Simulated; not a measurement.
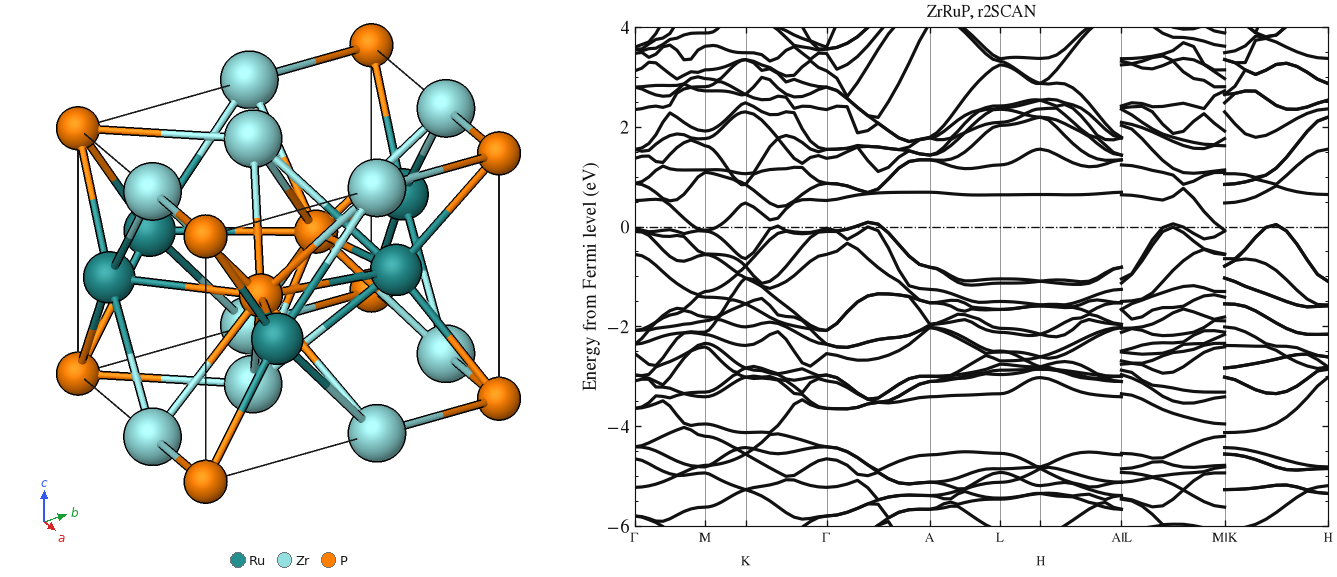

Band structure, beside the structure. Energies are counted from the Fermi level.

Structure: ZrRuP, space group P-62m, 9 atoms in the cell; a = 6.454 Å, c = 3.801 Å (hexagonal axes).

Method: r2SCAN, built-in PAW, no spin polarisation, no spin-orbit coupling, 5×5×7 k mesh, 500 eV cutoff, Fermi-Dirac smearing of 0.05 eV.

Question: Does this material conduct, going by its bands?

Answer: A metal: bands cross the Fermi level along this path.

Question: Which levels at H lie nearest to the Fermi level?

Answer: At H the nearest levels lie 1.10 eV below and 0.64 eV above the Fermi level.

The PAW data sets were made with another functional. The cell is a database's computed one. Bands are joined in order of energy, so crossings between the computed points show as kinks or gaps.

Run time: the r2SCAN band structure behind this (9 atoms in its input) took 80 s of wall time on 4 threads of Intel Xeon at 2.5 GHz (Skylake/Cascade Lake), with a peak memory of 1.3 GiB. The host was shared, and the program was a development build.
